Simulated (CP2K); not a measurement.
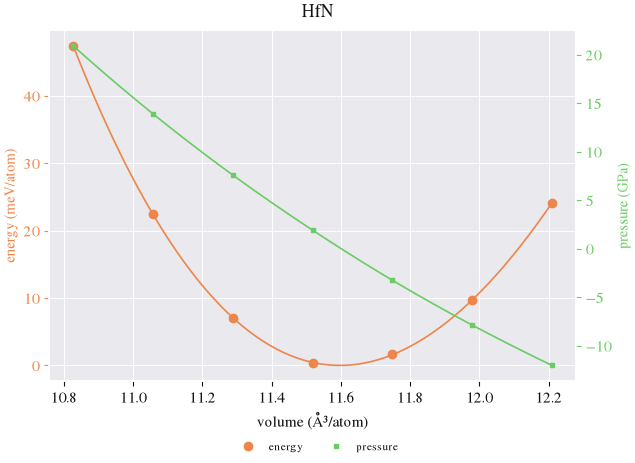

The plot gives the computed energy and pressure against volume for HfN, space group P6_3/mmc (No. 194).

Structure:
```
CELL_PARAMETERS angstrom
3.13391 0.00000 0.00000
-1.56695 2.71404 0.00000
0.00000 0.00000 5.41677
ATOMIC_POSITIONS crystal
Hf 0.33333 0.66667 0.25000
Hf 0.66667 0.33333 0.75000
N 0.00000 0.00000 0.50000
N 0.00000 0.00000 0.00000
```

Computed with CP2K 2026.2: DFT in Gaussian orbitals with a plane-wave density, no spin polarisation; energies at scaled volumes of the given cell, shape and fractions fixed, counted from the fit's minimum, third-order Birch-Murnaghan fit. Level: PBE.

k mesh 10×10×5; occupations Fermi–Dirac; smearing width 0.05 eV; potentials GTH PBE with UZH TZVP basis; density cutoff 6123 eV; program settings ngrids 5, basis sets Hf TZVP-MOLOPT-PBE-GTH-q12, basis sets N TZVP-MOLOPT-PBE-GTH-q5, cutoff ry 450 Ry, rel cutoff ry 60 Ry.

> How stiff is the solid, and where is its volume at rest?

A third-order Birch–Murnaghan fit gives V0 = 11.60 Å³/atom, B0 = 262 GPa and B′ = 4.5.

> Read off the course of the pressure.

It falls from 20.90 GPa at volume 10.83 Å³/atom to −12.03 GPa at 12.21 Å³/atom, and changes sign near 11.60 Å³/atom.

Note: the atomic fractions, and in a volume scan the shape, are frozen while scaling, which makes layered, chain and framework solids too stiff.

Cost: the PBE equation of state behind this (4 atoms in its input) took 20 min (wall time) on one thread of Arm Neoverse N1. The host was shared with other jobs, which can slow a run.
